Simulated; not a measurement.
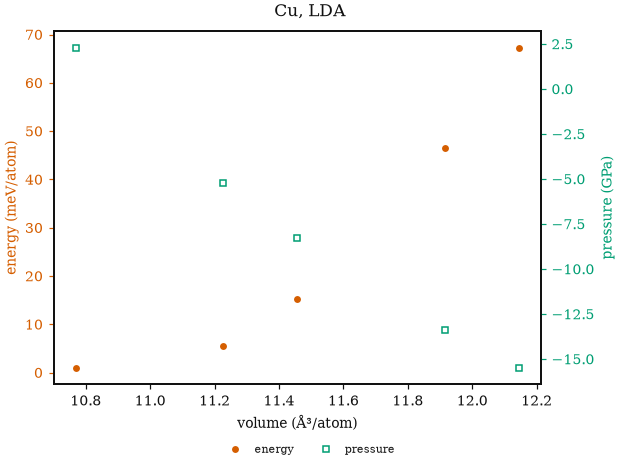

The plot gives the computed energy and pressure against volume for Cu, space group P6_3/mmc (No. 194).

Structure:
```
Cu
1.0
     2.53076    0.00000    0.00000
    -1.26538    2.19171    0.00000
     0.00000    0.00000    8.26182
Cu
4
Cartesian
  1.2654 0.7306 6.1964
  0.0000 0.0000 4.1309
  0.0000 1.4611 2.0655
  0.0000 0.0000 0.0000
```

Computed with an electronic-structure code: plane-wave DFT, no spin polarisation; energies at scaled volumes of the given cell, shape and fractions fixed, counted from the fit's minimum, third-order Birch-Murnaghan fit. Level: LDA.

- k mesh: 12×12×4
- occupations: Fermi–Dirac
- smearing width: 0.05 eV
- potentials: built-in PAW
- wave cutoff: 420 eV
- density cutoff: 1680 eV

The points at volume 11.00 Å³/atom and 11.69 Å³/atom are left out of the plot. What values does the calculation give there?

```csv
volume (Å³/atom),energy (meV/atom),pressure (GPa)
11.00,0.54,-1.69
11.69,29.08,-11.02
```

Note: the atomic fractions, and in a volume scan the shape, are frozen while scaling, which makes layered, chain and framework solids too stiff.

A run of the LDA equation of state behind this (4 atoms in its input) took 28 s (wall time) on 2 threads of Arm Neoverse V1. The host was shared, so the time is rough. The program was a development build.
